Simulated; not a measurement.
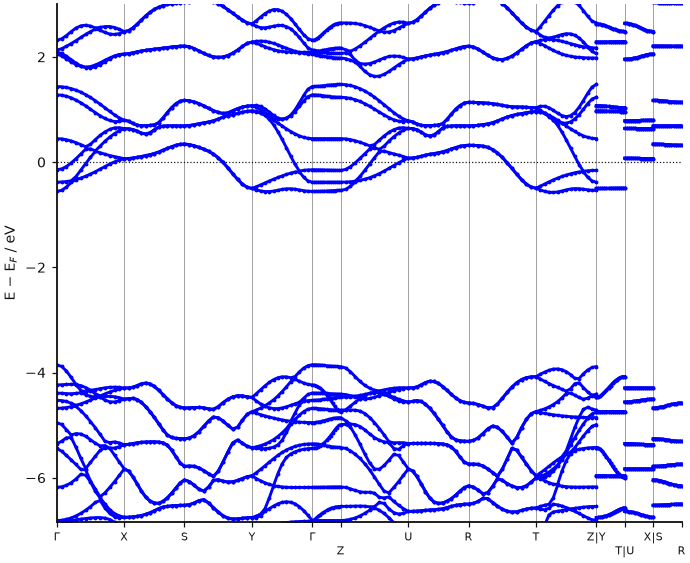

Band structure. Energies are counted from the Fermi level.

System: TiOCl, space group Pmmn, 6 atoms in the cell.

```xyz
6
Lattice="3.3800 0.0000 0.0000 0.0000 3.7900 0.0000 0.0000 0.0000 8.0300" Properties=species:S:1:pos:R:3 pbc="T T T"
Ti    1.6900    0.0000    7.0503
Ti    0.0000    1.8950    0.9797
Cl    0.0000    0.0000    5.4604
Cl    1.6900    1.8950    2.5696
O     0.0000    0.0000    0.5220
O     1.6900    1.8950    7.5080
```

Level of theory: BPBE, built-in PAW, no spin polarisation, no spin-orbit coupling, 8×7×4 k mesh, 420 eV cutoff, Fermi-Dirac smearing of 0.05 eV.

Does this material conduct, going by its bands?

Answer. A metal: 3 bands cross the Fermi level along this path.

Which levels at R lie nearest to the Fermi level?

Answer. At R the nearest levels lie 4.58 eV below and 0.32 eV above the Fermi level.

The cell's inner coordinates are idealised or old. Semilocal functionals often make such compounds metallic where correlation or magnetic order opens a gap, which also shifts bond lengths. The PAW data sets were made with another functional. In reduced coordinates of the cell that was run, X is (0.5, 0, 0), S is (0.5, 0.5, 0), Y is (0, 0.5, 0), Z is (0, 0, 0.5), U is (0.5, 0, 0.5), R is (0.5, 0.5, 0.5) and T is (0, 0.5, 0.5).

The BPBE band structure behind this (6 atoms in its input) took 13 s (wall time) on 2 threads of Arm Neoverse V2, with a peak memory of 0.56 GiB. Launch command: `dft run input.yaml --threads 2 --pin off --max-ram 5120MiB --backend cpu --events-out ev --progress --plain --runs-dir out`. The host was shared, so the time is rough. The program was a development build.
